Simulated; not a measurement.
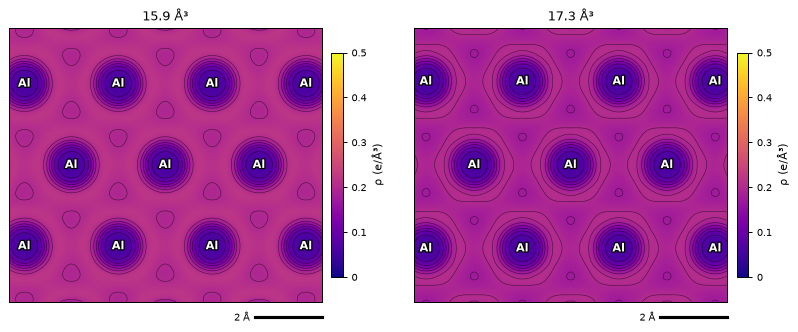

Al. The valence charge density (pseudo) of cells scaled evenly to different volumes (given per atom above each panel), on the (111) plane of each (indices in the axes of the cell below), at one length scale and on one colour scale.

Computed with an electronic-structure code, Kohn-Sham DFT of a periodic cell, r2SCANh, built-in PAW.

The density is the valence pseudo-density of a PAW calculation; it isn't the true density close to the nuclei.

The largest cell:

```
CELL_PARAMETERS angstrom
0.00000 2.05145 2.05145
2.05145 0.00000 2.05145
2.05145 2.05145 0.00000
ATOMIC_POSITIONS crystal
Al 0.00000 0.00000 0.00000
```

| volume (Å³/atom) | Al–Al contact in the plane (Å) | ρ at its midpoint (e/Å³) | pressure (GPa) | 
| --- | --- | --- | --- |
| 15.94 | 2.825 | 0.211 | 0.2 | 
| 16.93 | 2.882 | ? | ? | 
| 17.27 | 2.901 | 0.192 | −5.7 | 

> What values belong in the row with question marks?

Over the known rows ln ρ falls by 1.24 per Å of Al–Al distance (the line through the two), which gives 0.197 e/Å³ at 2.882 Å; the calculation gives 0.196 e/Å³. For the pressure, a straight line in volume between the neighbouring rows gives −4.2 GPa; the calculation gives −4.3.

Timing: 3 timed runs behind this (r2SCANh single point) needed 3 to 7.2 s of wall time each, on 2 threads of Intel Xeon Platinum 8488C (Sapphire Rapids). Launch command: `dft run input.yaml --threads 2 --pin off --max-ram 5632MiB --backend cpu --events-out ev --progress --plain --runs-dir out`. The hosts were shared with other jobs. The program was a development build.
